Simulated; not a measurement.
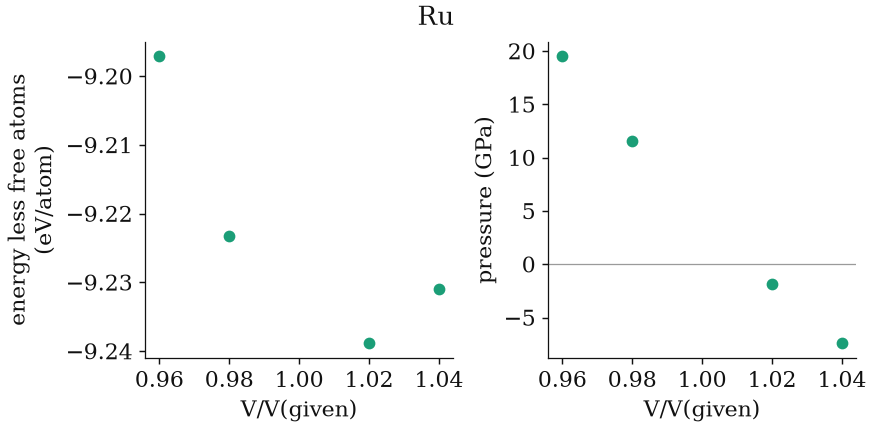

The picture above shows the energy less free atoms and pressure against V/V(given) for Ru, space group P6_3/mmc (No. 194).

Cell as given: a = 2.706 Å, b = 2.706 Å, c = 4.282 Å, α = 90.00°, β = 90.00°, γ = 120.00°; 2 atoms.

How it was computed, with an electronic-structure code: periodic Kohn-Sham DFT of a crystal at fixed atoms, scaled to the stated factor times the given cell; pressure positive in compression, energy less spherical unpolarised free atoms. Level: PBE.

```
           setting              value
            method  all-electron LAPW
        relativity             scalar
            k mesh            14×14×8
       occupations        Fermi–Dirac
    smearing width            0.03 eV
basis error target       1 (meV/atom)
           nucleus           Gaussian
```

V(given) is 13.57 Å³/atom.

The point at V/V(given) 1.00 is left out of the plot. What does the calculation give there?

| V/V(given) | energy less free atoms (eV/atom) | pressure (GPa) |
| --- | --- | --- |
| 1.00 | −9.2368 | 4.5 |

Keep in mind: the atomic fractions, and in a volume scan the shape, are frozen while scaling, which makes layered, chain and framework solids too stiff.

Timing: 5 timed runs behind this (inputs of 2 atoms) needed 16 to 23 s of wall time each (median 19 s), on one thread (processor not recorded). The program was a development build.
